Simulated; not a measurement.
```
Fe Si
1.0
     3.92639    0.00000    0.00000
    -1.96320    3.40036    0.00000
     0.00000    0.00000    4.83363
Fe Si
4 2
Direct
  0.00000 0.00000 0.00000
  0.00000 0.00000 0.50000
  0.33333 0.66667 0.82152
  0.66667 0.33333 0.17848
  0.33333 0.66667 0.31949
  0.66667 0.33333 0.68051
```

Space group P-3m1; a structure taken from a database or generated by program, which may or may not match a known phase; spin-polarised.

Computed with DFT PBE, scalar-relativistic, plane waves, PAW.

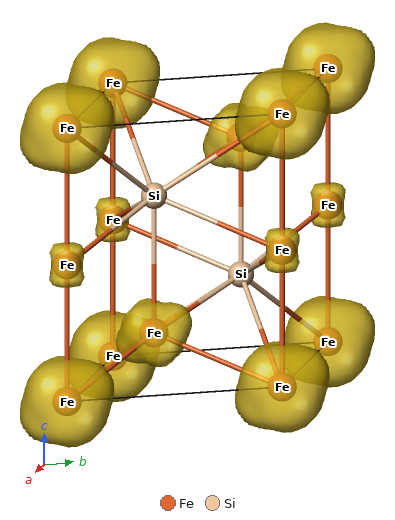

Fe₂Si. Isosurface of the spin density (up minus down) at +0.2 e/Å³ (yellow), seen slightly off an axis. Sticks mark near contacts.

Where is the spin, and how is it ordered?

The largest spin moments sit on Fe: +2.6 μB and +0.7 μB (×2) in one cell of 6 atoms, with smaller moments on other sites: Fe (up to +0.14 μB): parallel moments (a ferromagnetic arrangement) in this solution. The cell of the calculation (6 atoms) carries 4.0 μB of net spin moment.

A run of the PBE cell relaxation behind this (6 atoms in its input) took 9.7 min of wall time on one thread of Intel Xeon at 2.5 GHz (Skylake/Cascade Lake), with a peak memory of 0.83 GiB. The host was shared, and the program was a development build.
